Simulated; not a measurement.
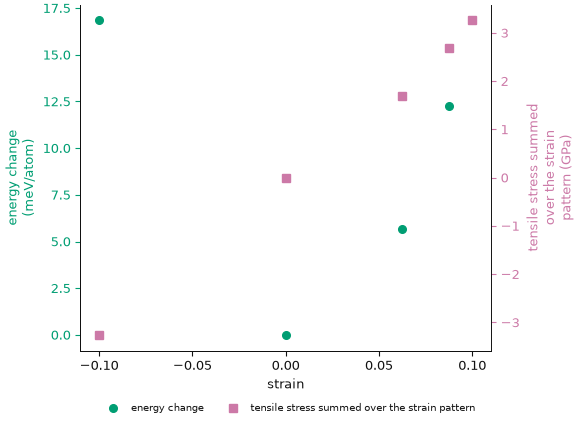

The picture above shows the energy change and tensile stress summed over the strain pattern against strain for LiCd, space group Fd-3m (No. 227).

Starting cell:
```
CELL_PARAMETERS angstrom
0.00000 3.33575 3.33575
3.33575 0.00000 3.33575
3.33575 3.33575 0.00000
ATOMIC_POSITIONS crystal
Li 0.25000 0.25000 0.25000
Li 0.00000 0.00000 0.00000
Cd 0.75000 0.75000 0.75000
Cd 0.50000 0.50000 0.50000
```

Method: homogeneous strain of a crystal along one Voigt pattern with engineering shear, fractional coordinates fixed, by plane-wave density functional theory with PAW datasets, free energies less that of the undisturbed cell; scalar-relativistic. Level: r2SCAN, no spin polarisation.

wave cutoff 500 eV; k mesh 12×12×12; occupations Gaussian; smearing width 0.15 eV; k shift (0, 0, 0) (mesh steps); start relaxed; strain pattern (1, -1, 0, 0, 0, 0) (xx yy zz yz xz xy with engineering shear).

The points at strain −0.075, −0.025, 0.05 and 0.1 follow from computed ones by symmetry.

The points at strain −0.0750, −0.0500, −0.0250, 0.0250, 0.0500 and 0.0750 are left out of the plot. What values does the calculation give there?

```tsv
strain	energy change (meV/atom)	tensile stress summed over the strain pattern (GPa)
-0.0750	8.56	-2.162
-0.0500	3.46	-1.251
-0.0250	0.82	-0.575
0.0250	0.82	0.575
0.0500	3.46	1.251
0.0750	8.56	2.162
```

Run times: 7 of the runs behind this (r2SCAN single point; inputs of 4 atoms) needed 14 to 58 s of wall time each (median 53 s), on one thread of Arm Neoverse V2. Launch command: `dft run input.yaml --threads 1 --pin off --max-ram 2560MiB --backend cpu --events-out ev --progress --plain --runs-dir out`. The hosts were shared with other jobs. The program was a development build.
